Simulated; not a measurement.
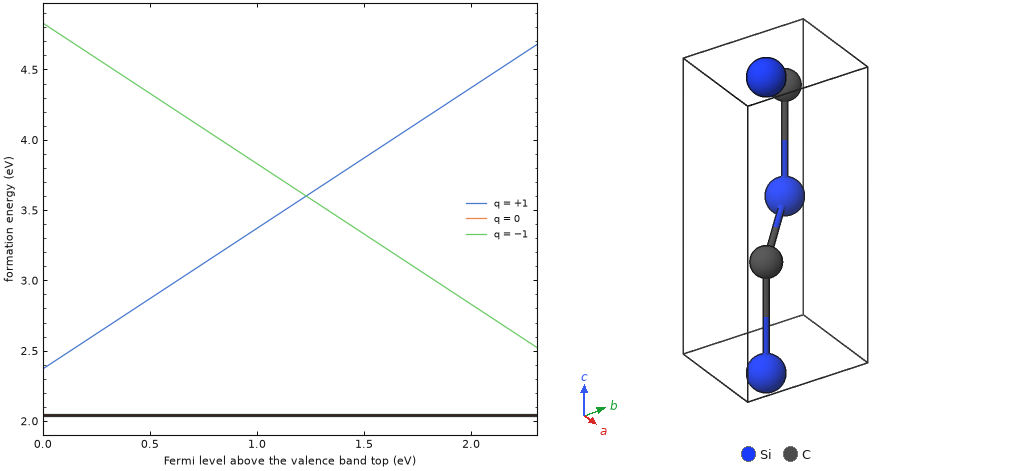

Plotted: formation energy of each charge state against the Fermi level for substitution (removed Si, added Zr) in SiC. The thick line follows the lowest charge state; the axis spans the host's computed gap. The cell is drawn beside the plot.

Cell as given: a = 3.092 Å, b = 3.092 Å, c = 5.074 Å, α = 90.00°, β = 90.00°, γ = 120.00°; 4 atoms.

Calculation: charge states of a point defect in a periodic supercell, each relaxed, energies over the elements' standard states with the Fermi level at the host's valence band top, point-charge and potential alignment terms added, no band filling term, levels over that top; plane waves with PAW datasets; energies extrapolated to zero smearing. Level: PBE, allowed.

- host atoms in supercell: 36
- wave cutoff: 420 eV
- k mesh: 2×2×2
- occupations: Gaussian
- smearing width: 0.01 eV
- k shift: (0.5, 0.5, 0.5) (mesh steps)
- start displacement: 0.05 Å
- defect kind: substitution
- removed element: Si
- added element: Zr
- defect place: (0.3333, 0.6667, 0.4996) (fraction of the host cell vector)
- host gap: 2.307 eV
- static dielectric xx yy zz: (10.21, 10.21, 11.38)

Q: At which Fermi levels does the stable charge change?

A: Of the charges run, 0 is the lowest at every Fermi level in the gap, so no transition level between them lies inside it.

Q: Which charge is stable in p-type, intrinsic and n-type conditions?

A: Of the charges run, the lowest is 0 at the valence band top, 0 at mid-gap and 0 at the conduction band bottom, 2.31 eV higher.

Q: What is the formation energy at mid-gap?

A: With the Fermi level at mid-gap the formation energy is 2.0 eV against the elements' standard states.

Note: charged cell in a neutralising background; coarse k mesh; fractional moment from partly filled bands; narrow smearing for a metal; potential alignment in doubt; random start near the defect, other minima possible; small supercell.

Wall times with 36 atoms in the input: PBE single point, 4.4 s; PBE relaxation (3 runs), 43 s to 2.7 min each. They ran on 4 threads of Arm Neoverse V1. Launch command: `dft run input.yaml --threads 4 --pin off --max-ram 10240MiB --backend cpu --events-out ev --progress --plain --runs-dir out`. Each time covers all that its run computed. The machines were shared with other jobs. The program was a development build.
